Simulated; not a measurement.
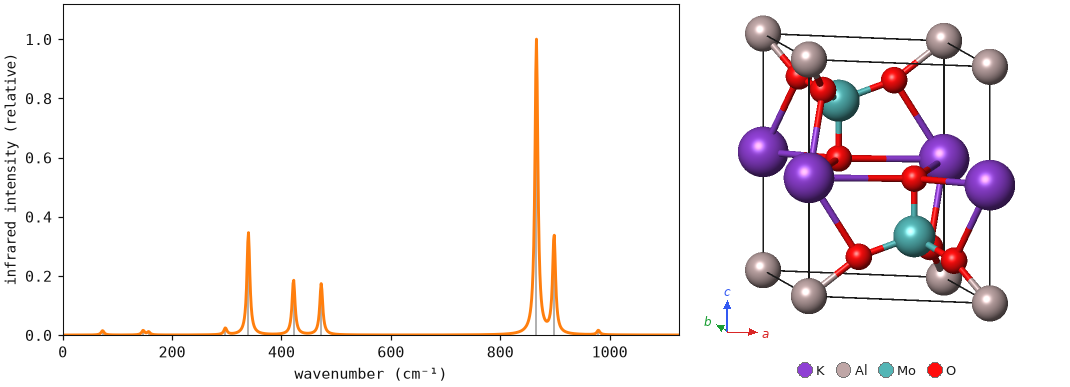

How it was computed, with an electronic-structure code: perturbation theory at the zone centre of a relaxed insulator, optical modes (intensities summed over a level), dielectric tensors and Born charges, a negative frequency is imaginary, spin-unpolarised plane waves. Level: PBEsol.

```json
{"setting": "periodic directions", "value": "3"}
{"setting": "potentials", "value": "PAW"}
{"setting": "wave cutoff", "value": "420 eV"}
{"setting": "k mesh", "value": "6×6×4"}
```

Structure:
```yaml
crystal:
  lattice:
    - [5.55921, 0.00000, 0.00000]
    - [-2.77961, 4.81442, 0.00000]
    - [0.00000, 0.00000, 7.06311]
  atoms:
    - { symbol: K, position: [0.00000, 0.00000, 0.50000] }
    - { symbol: Al, position: [0.00000, 0.00000, 0.00000] }
    - { symbol: Mo, position: [0.66667, 0.33333, 0.23668] }
    - { symbol: Mo, position: [0.33333, 0.66667, 0.76332] }
    - { symbol: O, position: [0.15785, 0.84215, 0.84147] }
    - { symbol: O, position: [0.15785, 0.31569, 0.84147] }
    - { symbol: O, position: [0.68431, 0.84215, 0.84147] }
    - { symbol: O, position: [0.84215, 0.68431, 0.15853] }
    - { symbol: O, position: [0.66667, 0.33333, 0.48068] }
    - { symbol: O, position: [0.33333, 0.66667, 0.51932] }
    - { symbol: O, position: [0.31569, 0.15785, 0.15853] }
    - { symbol: O, position: [0.84215, 0.15785, 0.15853] }
```

Infrared spectrum of the zone-centre phonons for KAlMo₂O₈, space group P-3m1 (No. 164). Lines are broadened by Lorentzians of 6.4 cm⁻¹ full width; the spectrum is scaled to its strongest line. These are zero-field (TO) frequencies; inactive modes don't show. The conventional cell is drawn beside the plot.

The strongest infrared line is at 866.1 cm⁻¹, followed by 339.5 (35 % of it), 898.4 (33 % of it) and 422.1 (19 % of it).

Cost: the PBEsol phonon run behind this needed 12 min of wall time on 4 threads of Arm Neoverse N1, with a peak memory of 3.2 GiB. Command: `dft run input.yaml --threads 4 --pin off --max-ram 7372MiB --backend cpu --events-out ev --progress --plain --runs-dir out`. The host was shared, so the time is rough. The program was a development build.
